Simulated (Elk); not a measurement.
## Run report: TiCo3, single-point calculation

The run: single-point calculation of TiCo3 (Pm-3m, 4 atoms in the cell). Method and program: DFT, LDA (Perdew-Wang), all-electron APW+lo, Dirac cores, scalar-relativistic bands, spin-polarised (Elk 11.2.3 (patched build)).

The structure derives from an entry of the Crystallography Open Database. It belongs to a series of runs on one base structure; here: magnetic structure factors without spin-orbit coupling, Elk.

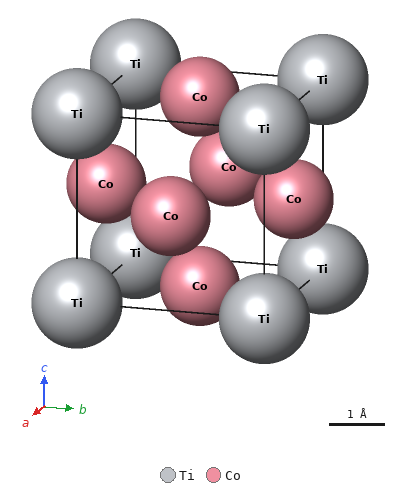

The structure as given in the input (spheres-only view of the cell of the calculation, seen slightly off an axis). An atom can appear more than once, as a periodic image.

### Input file (elk.in)
```
tasks
  0
  195
  196

xctype
  3

rgkmax
  7.5

gmaxvr
  14.0

lmaxapw
  9

lmaxo
  7

lmaxi
  2

nrmtscf
  1.5

nempty
  14

epspot
  1e-06

epsengy
  1e-05

maxscl
  160

lradstp
  4

swidth
  0.0018375

hmaxvr
  6.0

reducebf
  0.5

spinpol
  .true.

sppath
  './'

avec
  6.74821199104 0.00000000000 0.00000000000
  0.00000000000 6.74821199104 0.00000000000
  0.00000000000 0.00000000000 6.74821199104

atoms
  2
  'Ti.in'
  1
  0.000000000000 0.000000000000 0.000000000000   0.00000 0.00000 0.00000
  'Co.in'
  3
  0.000000000000 0.500000000000 0.500000000000   0.00000 0.00000 -0.50000
  0.500000000000 0.000000000000 0.500000000000   0.00000 0.00000 -0.50000
  0.500000000000 0.500000000000 0.000000000000   0.00000 0.00000 -0.50000

ngridk
  8 8 8
```

### Species file Ti.in
```
 'Ti'                                       : spsymb
 'titanium'                                 : spname
  -22.0000                                  : spzn
   87256.20317                              : spmass
  0.426401E-06    2.1900    49.1981    500    : rminsp, rmt, rmaxsp, nrmt
   9                                        : nstsp
   1   0   1   2.00000  T                   : nsp, lsp, ksp, occsp, spcore
   2   0   1   2.00000  T
   2   1   1   2.00000  T
   2   1   2   4.00000  T
   3   0   1   2.00000  F
   3   1   1   2.00000  F
   3   1   2   4.00000  F
   3   2   2   2.00000  F
   4   0   1   2.00000  F
   1                                        : apword
    0.1500   0  F                           : apwe0, apwdm, apwve
   0                                        : nlx
   5                                        : nlorb
   0   2                                    : lorbl, lorbord
    0.1500   0  F                           : lorbe0, lorbdm, lorbve
    0.1500   1  F
   1   2                                    : lorbl, lorbord
    0.1500   0  F                           : lorbe0, lorbdm, lorbve
    0.1500   1  F
   2   2                                    : lorbl, lorbord
    0.1500   0  F                           : lorbe0, lorbdm, lorbve
    0.1500   1  F
   0   2                                    : lorbl, lorbord
    0.1500   0  F                           : lorbe0, lorbdm, lorbve
   -2.2872   0  T
   1   2                                    : lorbl, lorbord
    0.1500   0  F                           : lorbe0, lorbdm, lorbve
   -1.4164   0  T
```

### Species file Co.in
```
 'Co'                                       : spsymb
 'cobalt'                                   : spname
  -27.0000                                  : spzn
   107428.6517                              : spmass
  0.384900E-06    2.1900    45.5133    500    : rminsp, rmt, rmaxsp, nrmt
  10                                        : nstsp
   1   0   1   2.00000  T                   : nsp, lsp, ksp, occsp, spcore
   2   0   1   2.00000  T
   2   1   1   2.00000  T
   2   1   2   4.00000  T
   3   0   1   2.00000  T
   3   1   1   2.00000  F
   3   1   2   4.00000  F
   3   2   2   4.00000  F
   3   2   3   3.00000  F
   4   0   1   2.00000  F
   1                                        : apword
    0.1500   0  F                           : apwe0, apwdm, apwve
   0                                        : nlx
   5                                        : nlorb
   0   2                                    : lorbl, lorbord
    0.1500   0  F                           : lorbe0, lorbdm, lorbve
    0.1500   1  F
   1   2                                    : lorbl, lorbord
    0.1500   0  F                           : lorbe0, lorbdm, lorbve
    0.1500   1  F
   2   2                                    : lorbl, lorbord
    0.1500   0  F                           : lorbe0, lorbdm, lorbve
    0.1500   1  F
   1   2                                    : lorbl, lorbord
    0.1500   0  F                           : lorbe0, lorbdm, lorbve
   -2.3834   0  T
   2   2                                    : lorbl, lorbord
    0.1500   0  F                           : lorbe0, lorbdm, lorbve
   -0.3072   0  T
```

Hardware: 2 threads of Arm Neoverse V1, 24 GiB of memory available, shared host.

Launched with:
```bash
OMP_NUM_THREADS=2 elk
```

### Standard output
```
┌─────────────────────────────────┐
│ Elk code version 11.2.3 started │
└─────────────────────────────────┘

┌──────────────────┐
│ Current task : 0 │
└──────────────────┘

Warning(gndstate): core states of species 2 leak from the muffin-tin :   0.1457905512E-02

┌────────────────────┐
│ Current task : 195 │
└────────────────────┘

Info(sfacrho): density structure factors written to SFACRHO.OUT

 Energy window :   -1100000.000       1100000.000

┌────────────────────┐
│ Current task : 196 │
└────────────────────┘

Info(sfacmag): magnetic structure factors written to SFACMAG_j.OUT
 for magnetic components j =  1
 (this corresponds to the z-component of the magnetisation)

 Energy window :   -1100000.000       1100000.000

┌──────────────────┐
│ Elk code stopped │
└──────────────────┘
```

### INFO.OUT (set-up, first and last loops)
```
┌─────────────────────────┐
│ Elk code version 11.2.3 │
└─────────────────────────┘

All units are atomic (Hartree, Bohr, etc.)

┌─────────────────────────────────────────────────┐
│ Ground-state run starting from atomic densities │
└─────────────────────────────────────────────────┘

Lattice vectors :
   6.748211991       0.000000000       0.000000000
   0.000000000       6.748211991       0.000000000
   0.000000000       0.000000000       6.748211991

Reciprocal lattice vectors :
  0.9310889041       0.000000000       0.000000000
   0.000000000      0.9310889041       0.000000000
   0.000000000       0.000000000      0.9310889041

Unit cell volume      :    307.3025413
Brillouin zone volume :   0.8071856888

Muffin-tin inner radius fraction :   0.1000000000E-01

Nuclei treated as point charges

Species : 1 (Ti)
 parameters loaded from : Ti.in
 name : titanium
 nuclear charge    :   -22.00000000
 electronic charge :    22.00000000
 atomic mass :    87256.20317
 muffin-tin radius :    2.190000000
 number of radial points in muffin-tin :    749
 inner part over the whole radius :   0.9429636534E-02
 number on inner part of muffin-tin    :    529
 approximate nuclear radius :   0.6805665174E-04
 number of mesh points to nuclear radius :    259
 atomic positions (lattice), magnetic fields (Cartesian) :
  1 :   0.00000000  0.00000000  0.00000000    0.00000000  0.00000000  0.00000000

Species : 2 (Co)
 parameters loaded from : Co.in
 name : cobalt
 nuclear charge    :   -27.00000000
 electronic charge :    27.00000000
 atomic mass :    107428.6517
 muffin-tin radius :    2.190000000
 number of radial points in muffin-tin :    749
 inner part over the whole radius :   0.9965076240E-02
 number on inner part of muffin-tin    :    533
 approximate nuclear radius :   0.7243775530E-04
 number of mesh points to nuclear radius :    265
 atomic positions (lattice), magnetic fields (Cartesian) :
  1 :   0.00000000  0.50000000  0.50000000    0.00000000  0.00000000 -0.50000000
  2 :   0.50000000  0.00000000  0.50000000    0.00000000  0.00000000 -0.50000000
  3 :   0.50000000  0.50000000  0.00000000    0.00000000  0.00000000 -0.50000000

Total number of atoms per unit cell :    4
Total muffin-tin volume :    175.9871447
 ratio of muffin-tin to unit cell volume :   0.5726836621

Spin treatment :
 spin-polarised
 global magnetic field (Cartesian) :    0.000000000       0.000000000       0.000000000
 collinear magnetisation in z-direction

Number of Bravais lattice symmetries :   48
Number of crystal symmetries         :   48
Crystal has inversion symmetry
Real symmetric eigensolver will be used

k-point grid :      8     8     8
k-point offset :    0.000000000       0.000000000       0.000000000
k-point set is reduced with full crystal symmetry group
Total number of k-points :       35

Muffin-tin radius times maximum |G+k| :    7.500000000
 using average radius
Maximum |G+k| for APW functions       :    3.424657534
Maximum (1/2)|G+k|²                   :    5.864139613
Maximum |G| for potential and density :    14.00000000
Constant for pseudocharge density :    8
 order of it for each species :   15  15
 order of it for pair densities of each species (exact exchange by exxq0 0: 16) :   11  11
Radial integration step length :    4

G-vector grid sizes :     32    32    32
Number of G-vectors :    14243

Maximum angular momentum used for
 APW functions            :    9
 outer part of muffin-tin :    7
 inner part of muffin-tin :    2

Total nuclear charge    :   -103.0000000
Total core charge       :    46.00000000
Total valence charge    :    57.00000000
Total excess charge     :    0.000000000
Total electronic charge :    103.0000000

Effective Wigner radius, rₛ :   0.8930589062

Number of empty states         :     56
Total number of valence states :    170
Total number of core states    :     46

Third-order local-orbitals added for an l without core states : T
Total number of local-orbitals :     84

Exchange-correlation functional :      3     0     0
 Perdew-Wang/Ceperley-Alder, Phys. Rev. B 45, 13244 (1992)
 gradient requirement :    0
 local density approximation (LDA)

Smearing type :    3
 Fermi-Dirac
Smearing width :   0.1837500000E-02
Effective electronic temperature (K) :    580.2366081

Mixing type :    3
 Broyden mixing, J. Phys. A: Math. Gen. 17, L317 (1984)

Kohn-Sham potential initialised from atomic data

┌──────────────────────────────┐
│ Self-consistent loop started │
└──────────────────────────────┘

┌─────────────────┐
│ Loop number : 1 │
└─────────────────┘

Energies :
 Fermi                       :     0.27098538841723
 sum of occupied eigenvalues :     -2904.9090056796
 electron kinetic            :      5087.9864760625
 core electron kinetic       :      4615.9968087324
 Coulomb                     :     -9901.9169223957
 Coulomb potential           :     -7707.2705319013
 nuclear-nuclear             :     -904.12671575117
 electron-nuclear            :     -10322.163238732
 Hartree                     :      1324.3730320872
 Madelung                    :     -6048.2816564450
 xc potential                :     -285.38449071601
 xc effective B-field        :    -0.12360089562270
 external B-field            :      0.0000000000000
 exchange                    :     -203.31377909330
 correlation                 :     -8.8240202404375
 electron entropic           :    -0.13566940647655E-02
 total energy                :     -5026.0696023609
 (external B-field energy excluded from total)

Charges :
 core                        :    46.00000000
 valence                     :    57.00000000
 interstitial                :    5.544446506
 muffin-tins (core leakage)
  species : 1 (Ti)
   atom 1                    :    19.56902466     ( -0.7337669246E-06)
  species : 2 (Co)
   atom 1                    :    25.96217628     (  0.1516314507E-02)
   atom 2                    :    25.96217628     (  0.1516314507E-02)
   atom 3                    :    25.96217628     (  0.1516314507E-02)
 total in muffin-tins        :    97.45555349
 total calculated charge     :    102.9949896
 total charge                :    103.0000000
 error                       :   0.5010441862E-02

Moments :
 interstitial                :  -0.4728536430
 muffin-tins
  species : 1 (Ti)
   atom 1                    :  -0.4693324102
  species : 2 (Co)
   atom 1                    :    1.314645829
   atom 2                    :    1.314645829
   atom 3                    :    1.314645829
 total in muffin-tins        :    3.474605077
 total moment                :    3.001751435

┌─────────────────┐
│ Loop number : 2 │
└─────────────────┘

Energies :
 Fermi                       :     0.27198789168840
 sum of occupied eigenvalues :     -2904.8607608101
 electron kinetic            :      5087.9821326612
 core electron kinetic       :      4616.0479036845
 Coulomb                     :     -9901.8567142308
 Coulomb potential           :     -7707.4592737506
 nuclear-nuclear             :     -904.12671575117
 electron-nuclear            :     -10321.854669075
 Hartree                     :      1324.1246705954
 Madelung                    :     -6048.1270773555
 xc potential                :     -285.14495359113
 xc effective B-field        :    -0.12386368144702
 external B-field            :      0.0000000000000
 exchange                    :     -203.30295125353
 correlation                 :     -8.8236719275917
 electron entropic           :    -0.13490888067011E-02
 total energy                :     -5026.0025538395
 (external B-field energy excluded from total)

Charges :
 core                        :    46.00000000
 valence                     :    57.00000000
 interstitial                :    5.549102659
 muffin-tins (core leakage)
  species : 1 (Ti)
   atom 1                    :    19.59203157     ( -0.7337791494E-06)
  species : 2 (Co)
   atom 1                    :    25.95295526     (  0.1516034417E-02)
   atom 2                    :    25.95295526     (  0.1516034417E-02)
   atom 3                    :    25.95295526     (  0.1516034417E-02)
 total in muffin-tins        :    97.45089734
 total calculated charge     :    102.9949897
 total charge                :    103.0000000
 error                       :   0.5010339313E-02

Moments :
 interstitial                :  -0.4724684402
 muffin-tins
  species : 1 (Ti)
   atom 1                    :  -0.4765865853
  species : 2 (Co)
   atom 1                    :    1.316042703
   atom 2                    :    1.316042703
   atom 3                    :    1.316042703
 total in muffin-tins        :    3.471541523
 total moment                :    2.999073083

RMS change in Kohn-Sham potential (target) :   0.2776769750     (  0.1000000000E-05)
Absolute change in total energy (target)   :   0.6704852146E-01 (  0.1000000000E-04)

[... loops left out ...]

┌──────────────────┐
│ Loop number : 24 │
└──────────────────┘

Energies :
 Fermi                       :     0.34452168410949
 sum of occupied eigenvalues :     -2896.8693535004
 electron kinetic            :      5092.6612418996
 core electron kinetic       :      4617.0011670033
 Coulomb                     :     -9905.8223206093
 Coulomb potential           :     -7708.4711506674
 nuclear-nuclear             :     -904.12671575117
 electron-nuclear            :     -10328.906304264
 Hartree                     :      1327.2106994060
 Madelung                    :     -6051.5867452756
 xc potential                :     -281.05604496491
 xc effective B-field        :    -0.33991609900107E-02
 external B-field            :      0.0000000000000
 exchange                    :     -203.49726804964
 correlation                 :     -8.8405966189662
 electron entropic           :    -0.17038025262422E-02
 total energy                :     -5025.5006471809
 (external B-field energy excluded from total)

Charges :
 core                        :    46.00000000
 valence                     :    57.00000000
 interstitial                :    5.388337400
 muffin-tins (core leakage)
  species : 1 (Ti)
   atom 1                    :    20.05852233     ( -0.7340587622E-06)
  species : 2 (Co)
   atom 1                    :    25.85104676     (  0.1457905540E-02)
   atom 2                    :    25.85104676     (  0.1457905540E-02)
   atom 3                    :    25.85104676     (  0.1457905540E-02)
 total in muffin-tins        :    97.61166260
 total calculated charge     :    102.9950111
 total charge                :    103.0000000
 error                       :   0.4988935915E-02

Moments :
 interstitial                :  -0.3064648638E-01
 muffin-tins
  species : 1 (Ti)
   atom 1                    :  -0.6691817399E-01
  species : 2 (Co)
   atom 1                    :   0.2264568769
   atom 2                    :   0.2264568769
   atom 3                    :   0.2264568769
 total in muffin-tins        :   0.6124524567
 total moment                :   0.5818059703

RMS change in Kohn-Sham potential (target) :   0.2673672461E-06 (  0.1000000000E-05)
Absolute change in total energy (target)   :   0.2861689609E-05 (  0.1000000000E-04)

Convergence targets achieved

┌──────────────────┐
│ Loop number : 25 │
└──────────────────┘

Energies :
 Fermi                       :     0.34452186918772
 sum of occupied eigenvalues :     -2896.8693544138
 electron kinetic            :      5092.6612505781
 core electron kinetic       :      4617.0011669301
 Coulomb                     :     -9905.8223284991
 Coulomb potential           :     -7708.4711462537
 nuclear-nuclear             :     -904.12671575117
 electron-nuclear            :     -10328.906324208
 Hartree                     :      1327.2107114602
 Madelung                    :     -6051.5867553723
 xc potential                :     -281.05605826882
 xc effective B-field        :    -0.34003984746359E-02
 external B-field            :      0.0000000000000
 exchange                    :     -203.49726928782
 correlation                 :     -8.8405965388663
 electron entropic           :    -0.17037770682370E-02
 total energy                :     -5025.5006475247
 (external B-field energy excluded from total)

Charges :
 core                        :    46.00000000
 valence                     :    57.00000000
 interstitial                :    5.388337571
 muffin-tins (core leakage)
  species : 1 (Ti)
   atom 1                    :    20.05852174     ( -0.7340588546E-06)
  species : 2 (Co)
   atom 1                    :    25.85104690     (  0.1457905512E-02)
   atom 2                    :    25.85104690     (  0.1457905512E-02)
   atom 3                    :    25.85104690     (  0.1457905512E-02)
 total in muffin-tins        :    97.61166243
 total calculated charge     :    102.9950111
 total charge                :    103.0000000
 error                       :   0.4988932765E-02

Moments :
 interstitial                :  -0.3065177121E-01
 muffin-tins
  species : 1 (Ti)
   atom 1                    :  -0.6693230546E-01
  species : 2 (Co)
   atom 1                    :   0.2264992909
   atom 2                    :   0.2264992909
   atom 3                    :   0.2264992909
 total in muffin-tins        :   0.6125655673
 total moment                :   0.5819137961

┌──────────────────────────────┐
│ Self-consistent loop stopped │
└──────────────────────────────┘

Warning : core states of species 2 leak from the muffin-tin :   0.1457905512E-02

Wrote STATE.OUT
```

### File EVALCORE.OUT
```
Species :    1 (Ti), atom :    1
 n =  1, l =  0, k =  1 :   -177.8435590
 n =  2, l =  0, k =  1 :   -19.09831951
 n =  2, l =  1, k =  1 :   -15.87622765
 n =  2, l =  1, k =  2 :   -15.66472035

Species :    2 (Co), atom :    1
 n =  1, l =  0, k =  1 :   -277.7473603
 n =  2, l =  0, k =  1 :   -32.32472864
 n =  2, l =  1, k =  1 :   -27.99904999
 n =  2, l =  1, k =  2 :   -27.45557127
 n =  3, l =  0, k =  1 :   -3.104555063

Species :    2 (Co), atom :    2
 n =  1, l =  0, k =  1 :   -277.7473603
 n =  2, l =  0, k =  1 :   -32.32472864
 n =  2, l =  1, k =  1 :   -27.99904999
 n =  2, l =  1, k =  2 :   -27.45557127
 n =  3, l =  0, k =  1 :   -3.104555063

Species :    2 (Co), atom :    3
 n =  1, l =  0, k =  1 :   -277.7473603
 n =  2, l =  0, k =  1 :   -32.32472864
 n =  2, l =  1, k =  1 :   -27.99904999
 n =  2, l =  1, k =  2 :   -27.45557127
 n =  3, l =  0, k =  1 :   -3.104555063
```

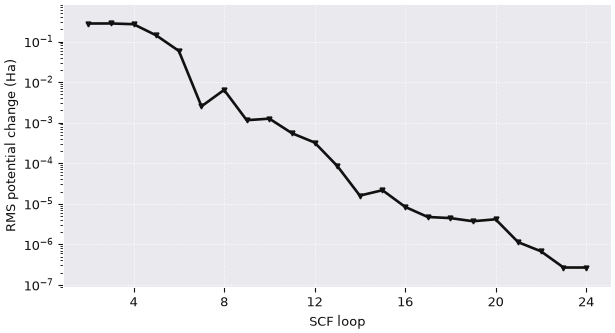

Convergence of the self-consistent field: RMS potential change against the SCF loop. The residual comes down, with one marked jump up, by a factor of about 2.5, at step 8.

### Key numbers

```tsv
quantity	value
outcome	converged
space group (tolerance 0.01 Å)	Pm-3m (221)
total energy	−5025.500648 hartree
Fermi energy	0.344522 hartree
wall time	2.1 min (CPU time 4.1 min)
peak memory	0.13 GiB
```

The electronic state found may not be the lowest one. The program warns: core states of species 2 leak from the muffin-tin.
